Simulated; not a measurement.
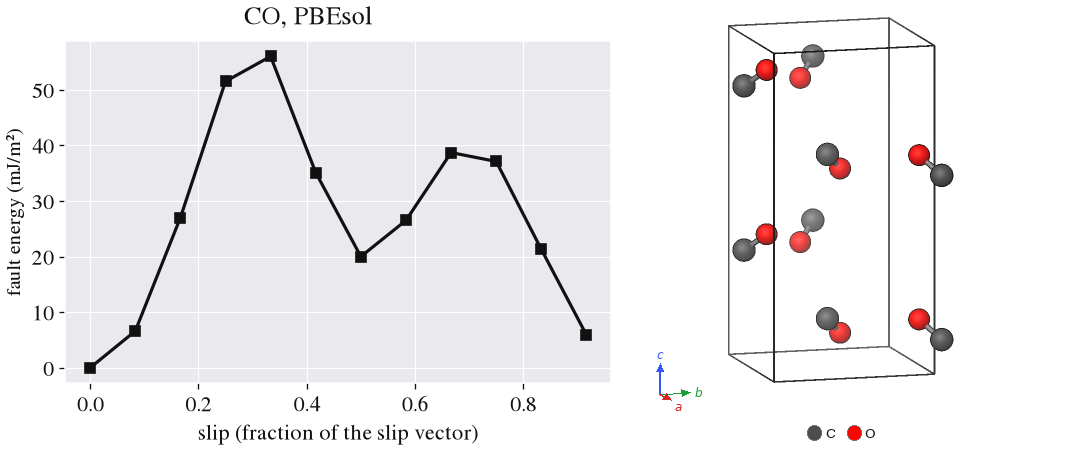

The figure shows the fault energy against slip for CO, space group P2_13 (No. 198). The cell is drawn beside the plot.

The given structure:
```
CELL_PARAMETERS angstrom
0.00000 -5.95264 0.00000
0.00000 0.00000 -5.95264
11.90529 0.00000 0.00000
ATOMIC_POSITIONS crystal
C 0.03535 0.03535 0.10732
C 0.03535 0.03535 0.60732
C 0.96465 0.53535 0.89268
C 0.96465 0.53535 0.39268
C 0.46465 0.96465 0.85732
C 0.46465 0.96465 0.35732
C 0.53535 0.46465 0.64268
C 0.53535 0.46465 0.14268
O 0.92549 0.92549 0.66226
O 0.92549 0.92549 0.16226
O 0.07451 0.42549 0.83774
O 0.07451 0.42549 0.33774
O 0.57451 0.07451 0.91226
O 0.57451 0.07451 0.41226
O 0.42549 0.57451 0.08774
O 0.42549 0.57451 0.58774
```

Method: rigid slide of a crystal across a plane by tilting cell vector c, one fault a cell, unrelaxed, by plane-wave density functional theory with PAW datasets, free energies less that of the undisturbed cell; scalar-relativistic. Level: PBEsol, no spin polarisation.

wave cutoff 420 eV; k mesh 4×4×2; occupations Gaussian; smearing width 0.05 eV; k shift (0, 0, 0) (mesh steps); start relaxed; height of the cut 0 (fraction of cell vector c); slip vector (1, -1) (multiples of cell vectors a and b).

From this curve and the settings, what does the calculation give for the shear traction and gap on the k mesh at the same points?

The shear traction goes from 0.00 GPa at slip 0.0000 to −0.16 GPa at 0.9167, not monotonically, with a high of 0.36 GPa at 0.1667 and a low of −0.34 GPa at 0.4167. The gap on the k mesh stays open and runs from 6.177 eV at slip 0.0000 to 6.118 eV at 0.9167, with its least value, 5.763 eV, at 0.6667.

```tsv
slip (fraction of the slip vector)	shear traction (GPa)	gap on the k mesh (eV)
0.0000	0.00	6.177
0.0833	0.19	6.116
0.1667	0.36	6.049
0.2500	0.27	6.014
0.3333	-0.17	6.048
0.4167	-0.34	6.089
0.5000	-0.05	6.014
0.5833	0.19	5.843
0.6667	0.11	5.763
0.7500	-0.16	5.824
0.8333	-0.26	5.988
0.9167	-0.16	6.118
```

Timing: 12 of the runs behind this (PBEsol single point; inputs of 16 atoms) took 14 to 26 s of wall time each (median 18 s), on 2 threads of Arm Neoverse V2. Launch command: `dft run input.yaml --threads 2 --pin off --max-ram 5120MiB --backend cpu --events-out ev --progress --plain --runs-dir out`. The hosts were shared with other jobs. The program was a development build.
